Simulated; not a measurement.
A structure file:

```xyz
15
Lattice="3.1881 0.0000 0.0000 -1.5940 2.7609 0.0000 0.0000 0.0000 23.8958" Properties=species:S:1:pos:R:3 pbc="T T T"
Hf    0.0000    0.0000    0.0221
Hf    0.0000    0.0000    5.3308
Hf    1.5940    0.9203    2.6390
N     0.0000    1.8406    6.6705
N     0.0000    1.8406    3.9229
Hf    1.5940    0.9203    7.9874
Hf    1.5940    0.9203   13.2961
Hf    0.0000    1.8406   10.6043
N     0.0000    0.0000   14.6358
N     0.0000    0.0000   11.8882
Hf    0.0000    1.8406   15.9527
Hf    0.0000    1.8406   21.2614
Hf    0.0000    0.0000   18.5696
N     1.5940    0.9203   22.6011
N     1.5940    0.9203   19.8534
```

> What does this file describe?

The formula is Hf3N2. It belongs to space group R3m (No. 160) and has a rhombohedral (trigonal R) lattice. With Z = 3, the cell contains 9 Hf, 6 N. By contacts within bonding range, the coordination numbers are Hf 15 to 18 (mean 16.0) and N 6.

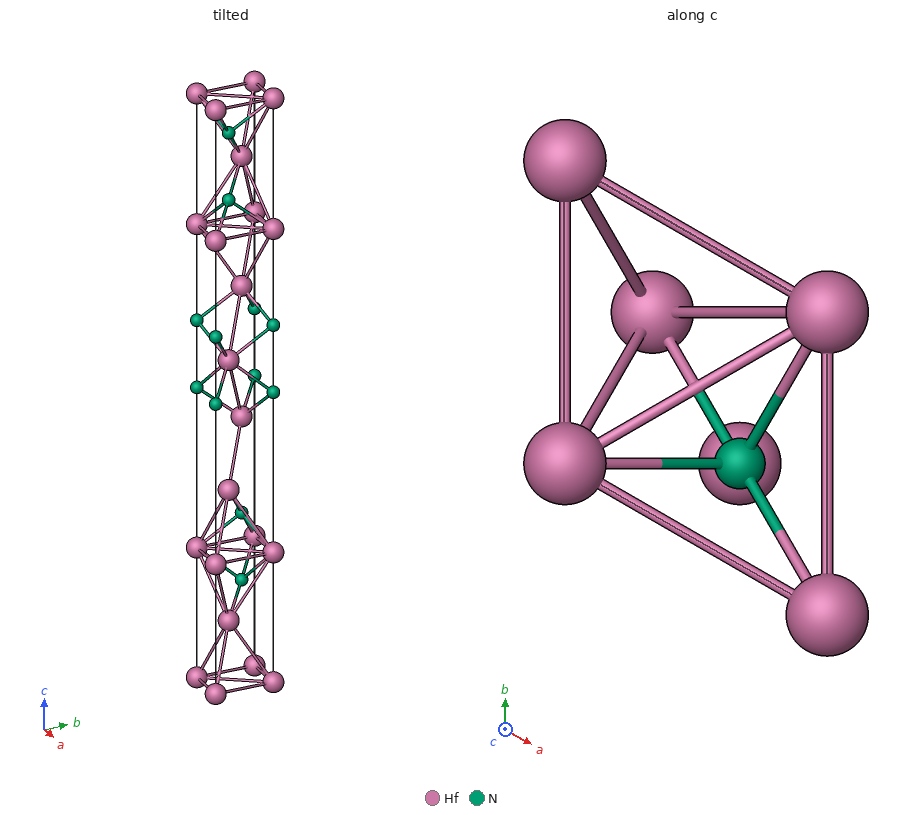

Figure: ball-and-stick view slightly off an axis and along the c axis. The lines enclose the conventional unit cell; boundary atoms appear with their images.

The cell started as a structure listed in the Materials Project. Earlier steps of the study, as a rule a relaxation of our own, may have changed the cell and positions, so they can lie some per cent off the listed ones. It was set up as input for a calculation with the program.

A run of the calculation behind this (5 atoms in its input, 2 SCF iterations) lasted 65 s of wall time on one thread of Arm Neoverse V2, with a peak memory of 0.66 GiB. The command was `dft run input.yaml --threads 1 --pin off --max-ram 2560MiB --backend cpu --events-out ev --progress --plain --runs-dir out`. The host was shared with other jobs. The program was a development build.
